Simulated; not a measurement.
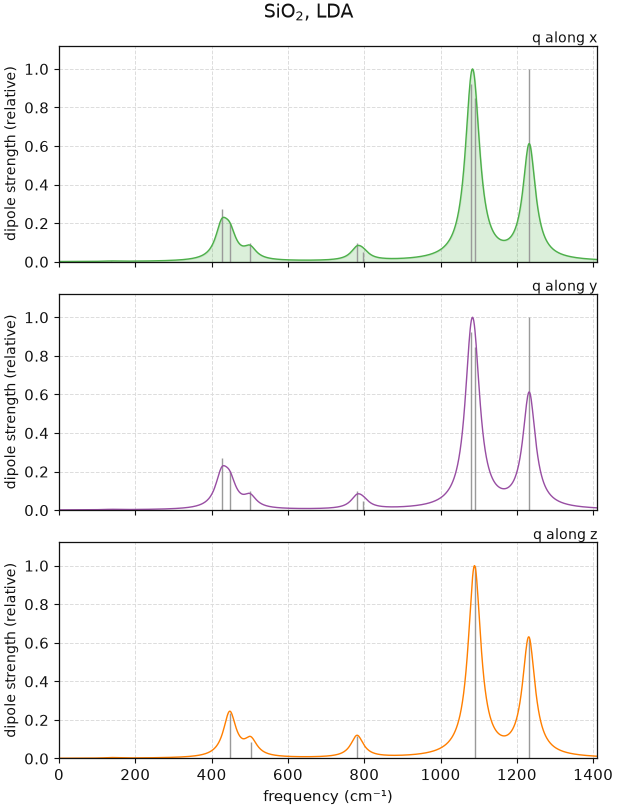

The plot gives the computed polar optical modes, transverse and longitudinal, for each direction of approach to the zone centre for SiO₂, space group I-42d (No. 122). Lines are broadened by Lorentzians of 40 cm⁻¹ full width; each panel is scaled to its strongest line.

Starting cell:
```yaml
crystal:
  lattice:
    - [-2.46327, 2.46327, 3.64208]
    - [2.46327, -2.46327, 3.64208]
    - [2.46327, 2.46327, -3.64208]
  atoms:
    - { symbol: Si, position: [0.00000, 0.00000, 0.00000] }
    - { symbol: Si, position: [0.75000, 0.25000, 0.50000] }
    - { symbol: O, position: [0.97420, 0.62500, 0.84920] }
    - { symbol: O, position: [0.37500, 0.22420, 0.34920] }
    - { symbol: O, position: [0.77580, 0.12500, 0.15080] }
    - { symbol: O, position: [0.87500, 0.02580, 0.65080] }
```

Method: optical phonons of an insulator on the approach to the zone centre along x, y and z with the field of polar modes, imaginary frequencies are negative; plane waves with PAW datasets. Level: LDA, no spin polarisation.

| setting | value |
| --- | --- |
| wave cutoff | 420 eV |
| k mesh | 8×8×8 |
| occupations | fixed |
| pressure | 0 GPa |

Where do the polar lines stronger than 2 % of the strongest lie for each direction?

Along x the polar lines lie at 426.3, 447.4, 500.6, 781.2, 797.1, 1078.8, 1088.9, 1232.2 cm⁻¹; along y the polar lines lie at 426.3, 447.4, 500.6, 781.2, 797.1, 1078.8, 1088.9, 1232.2 cm⁻¹; along z the polar lines lie at 447.4, 502.4, 781.2, 1088.9, 1231.1 cm⁻¹.

Timing: a run of the LDA phonon calculation behind this took 3.8 min on 2 threads of Intel Xeon Platinum 8259CL (Skylake/Cascade Lake), with a peak memory of 2.1 GiB. Command: `dft run input.yaml --threads 2 --pin off --max-ram 6144MiB --backend cpu --events-out ev --progress --plain --runs-dir out`. The host was shared, and the program was a development build.
